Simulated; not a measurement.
Structure data:

```
Ti
1.0
     3.99947    0.00000    0.00000
     0.00000    3.99947    0.00000
     0.00000    0.00000    3.99947
Ti
4
Cartesian
  0.0000 0.0000 0.0000
  0.0000 1.9997 1.9997
  1.9997 0.0000 1.9997
  1.9997 1.9997 0.0000
```

**Interpret the file: composition, symmetry and coordination.**

The element is titanium. The space group is Fm-3m (No. 225); the lattice is face-centred cubic. It adopts the structure known as face-centred cubic (Cu type). The cell holds four atoms. Around each Ti lie twelve Ti in a cuboctahedral arrangement at 2.83 Å. The bonds build a three-dimensional framework.

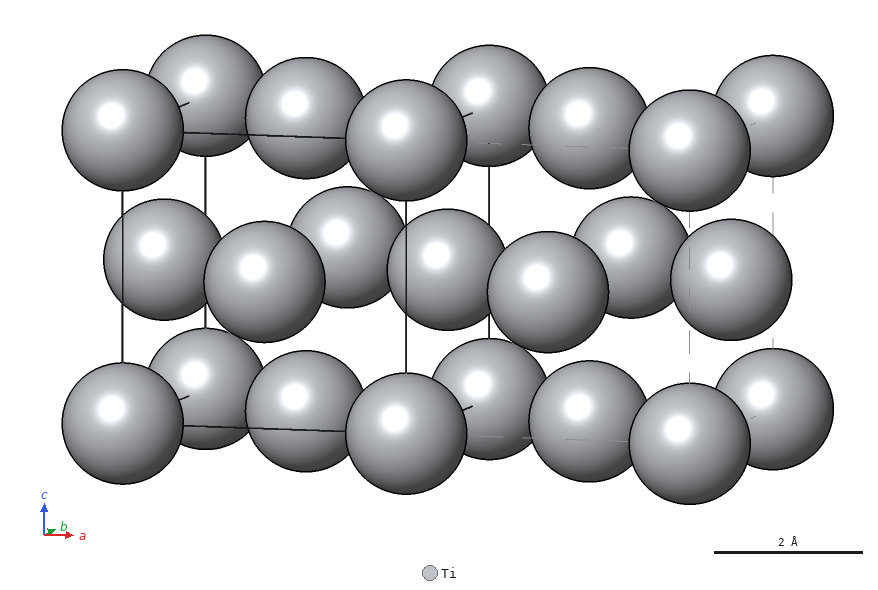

Drawn in the spheres-only manner and seen slightly off an axis. A block of 2×1×1 cells is shown, with one conventional unit cell in solid outline.

The model was built from a structure as deposited in the Crystallography Open Database. The cell was then strained or its atoms displaced on purpose. It went into a calculation with the program.

At this level of theory the cell isn't at rest (compressed, at 10 GPa), so its distances can differ from those at equilibrium, the more so the softer the solid.

The PBE single point behind this needed 3.8 s (wall time) on one thread (processor not recorded). The program was a development build.
